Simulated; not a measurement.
```cif
data_structure
_symmetry_space_group_name_H-M 'P 1'
_symmetry_Int_Tables_number 1
_cell_length_a 6.0592
_cell_length_b 6.0592
_cell_length_c 4.8730
_cell_angle_alpha 90.000
_cell_angle_beta 90.000
_cell_angle_gamma 90.000
_cell_volume 178.91
loop_
_atom_site_label
_atom_site_type_symbol
_atom_site_fract_x
_atom_site_fract_y
_atom_site_fract_z
_atom_site_occupancy
Al1 Al 0.65836 0.84164 0.50000 1
Al2 Al 0.15836 0.34164 0.00000 1
Al3 Al 0.65836 0.15836 0.00000 1
Al4 Al 0.15836 0.65836 0.50000 1
Al5 Al 0.84164 0.34164 0.50000 1
Al6 Al 0.34164 0.84164 0.00000 1
Al7 Al 0.84164 0.65836 0.00000 1
Al8 Al 0.34164 0.15836 0.50000 1
Cu1 Cu 0.50000 0.50000 0.25000 1
Cu2 Cu 0.00000 0.00000 0.75000 1
Cu3 Cu 0.50000 0.50000 0.75000 1
Cu4 Cu 0.00000 0.00000 0.25000 1
```

Space group I4/mcm; a cell that goes back to a database of computed crystals (as listed there, or changed since), not necessarily the ambient phase; computed without spin polarisation.

The calculation used an electronic-structure code, DFT PBE, scalar-relativistic, plane waves, PAW.

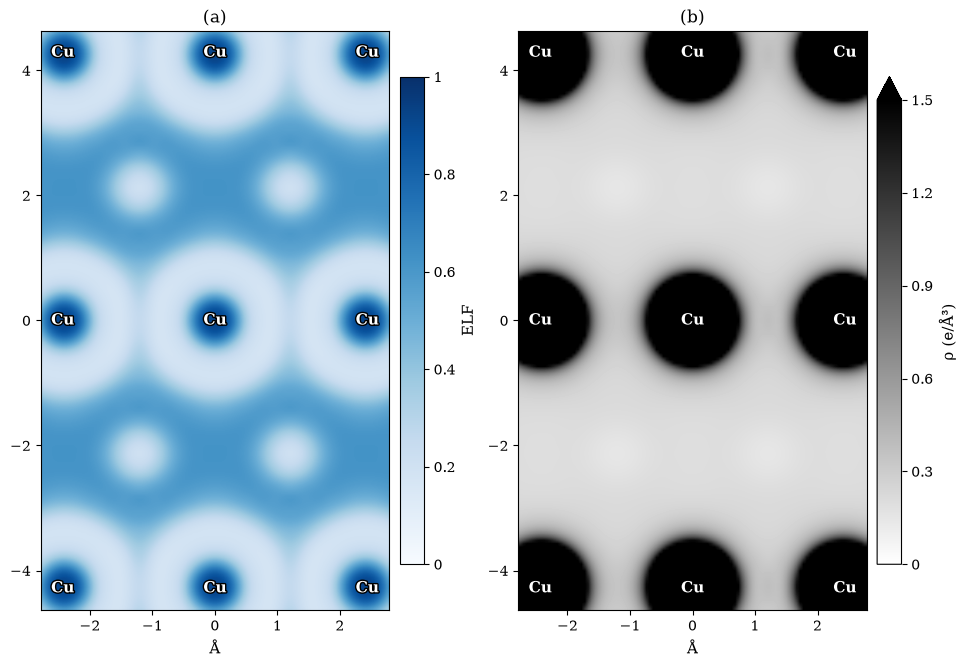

Al2Cu. (a) electron localisation function; (b) valence pseudo-density on the (11̄0) plane of the conventional cell.

The density is the valence pseudo-density of a PAW calculation; it isn't the true density close to the nuclei.

What does the map show?

The section cuts through Cu sites. Atoms just off the plane (Al, 0.8 Å away) can leave unmarked features too. Cu–Cu (2.44 Å): the density is about 0.38 e/Å³ at the midpoint; the ELF is about 0.25 at the midpoint (no localised pair shows between them). Between the atoms the lowest density in this plane is 0.18 e/Å³. The features right at Cu lie inside the PAW spheres, where the map follows smoothed inner orbitals and isn't to be read closely.

The PBE cell relaxation behind this (12 atoms in its input) needed 33 s on 2 threads of virtual AMD Turin (Zen 5), with a peak memory of 0.79 GiB. Command: `dft run input.yaml --threads 2 --pin off --max-ram 5120MiB --backend cpu --events-out ev --progress --plain --runs-dir out`. The host was shared, and the program was a development build.
